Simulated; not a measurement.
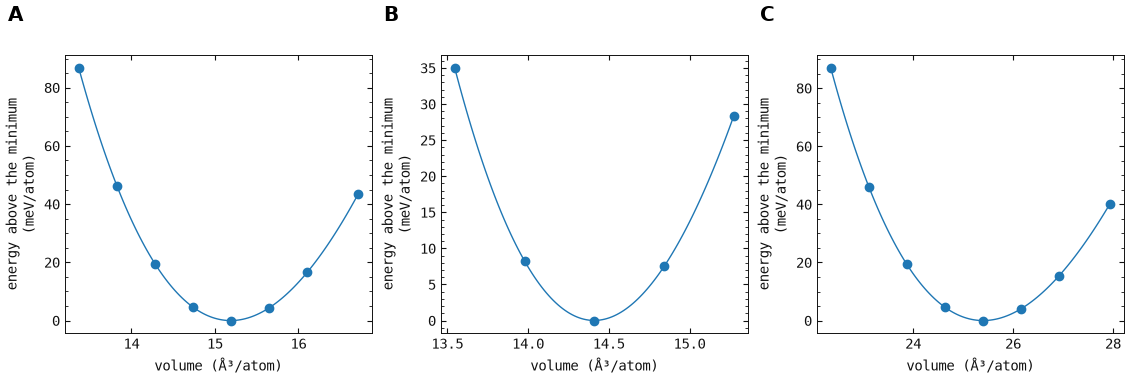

Each panel shows the energy above the minimum against volume for one of these solids: CdS, P6_3mc (No. 186); TaSi₂, P6_222 (No. 180); TiB, F-43m (No. 216).

Method: third-order Birch-Murnaghan fit to density functional energies at scaled volumes of the given relaxed cell, shape and atoms relaxed at each volume (as far as symmetry leaves them free); energies count from the fitted minimum; plane waves with PAW datasets, Γ-centred k mesh. Level: r2SCAN, no spin polarisation.

**Which panel belongs to which solid?**

A is TiB (energy above the minimum from 0.0 meV/atom to 86.7 meV/atom, V0 15.19 Å³/atom, B0 105 GPa); B is TaSi₂ (energy above the minimum from 0.0 meV/atom to 35.0 meV/atom, V0 14.41 Å³/atom, B0 194 GPa); C is CdS (energy above the minimum from 0.0 meV/atom to 86.9 meV/atom, V0 25.4 Å³/atom, B0 60.3 GPa).

Cost: 20 of the runs behind this (inputs of 2 to 9 atoms) took 6.7 s to 4.8 min of wall time each (median 49 s), on 1 to 2 threads of AMD EPYC 7R43 (Zen 3) or Intel Xeon at 2.5 GHz (Skylake/Cascade Lake). The hosts were shared with other jobs. The program was a development build.
